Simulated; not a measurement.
Consider CoTe₂.

The calculation's input:

```
crystal:
  lattice:
    - [3.7573615681, 0.0, 0.0]
    - [-1.878680784, 3.2539705691, 0.0]
    - [0.0, 0.0, 5.627757179]
  atoms:
    - { symbol: Co, position: [0.0, 0.0, 0.0] }
    - { symbol: Te, position: [0.66666667, 0.33333333, 0.76462043] }
    - { symbol: Te, position: [0.33333333, 0.66666667, 0.23537957] }
basis:
  ecutwfc: 420
kpoints:
  mp_grid: { grid: [15, 15, 8] }
hamiltonian:
  xc: pbe
  dispersion: d3bj
scf:
  occupations: { method: gaussian, width: 0.1 }
output:
  forces: true
  stress: true
  eigenvalues: true
  write_density: true
  write_potential: true
  elf: true
  volumetric_format: npy
relax:
  adjacent_minimum: "off"
  f_tol: 0.005
  max_steps: 80
  cell: { stress_tol: 0.05 }
```

Command:

```sh
dft run input.yaml --threads 1 --pin off --max-ram 2560MiB --backend cpu --events-out ev --progress --plain --runs-dir out
```

Below, planes, directions and counts refer to the conventional cell (a = 3.74 Å, b = 3.74 Å, c = 5.34 Å, α = 90.00°, β = 90.00°, γ = 120.00°).

The fields are those of the relaxed geometry.

Space group P-3m1; a structure from a database of computed crystals, not necessarily the ambient phase; computed without spin polarisation.

Theory: DFT PBE+D3(BJ), scalar-relativistic, plane waves, PAW.

What can the converged valence pseudo-density and electron localisation function tell about the bonding?

Co–Te (2.53 Å): ρ is about 0.48 e/Å³ halfway; the ELF reaches about 0.60 near the midpoint.

Metal or insulator at this level of theory?

It has no gap at the Fermi level in this calculation; for some compounds with open d or f shells that is a failure of the functional, or of the magnetic order tried, and not a property.

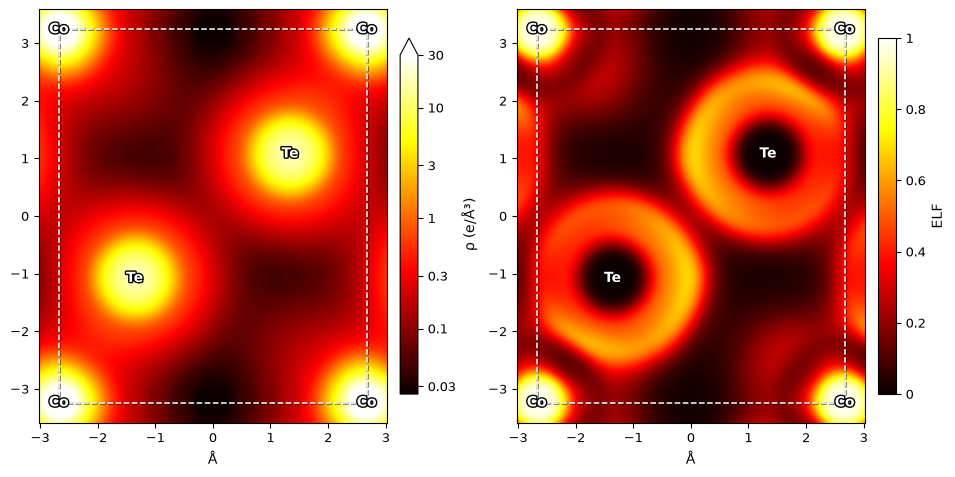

Computed valence pseudo-density and electron localisation function on the (110) plane of the conventional cell, in this order. 

In a PAW calculation such maps are meaningful between the atoms, not at the nuclei.

Cost: the PBE+D3(BJ) cell relaxation behind this (3 atoms in its input) took 65 s on one thread of AMD EPYC 9R45 (Zen 5). The host was shared, so the time is rough. The program was a development build.
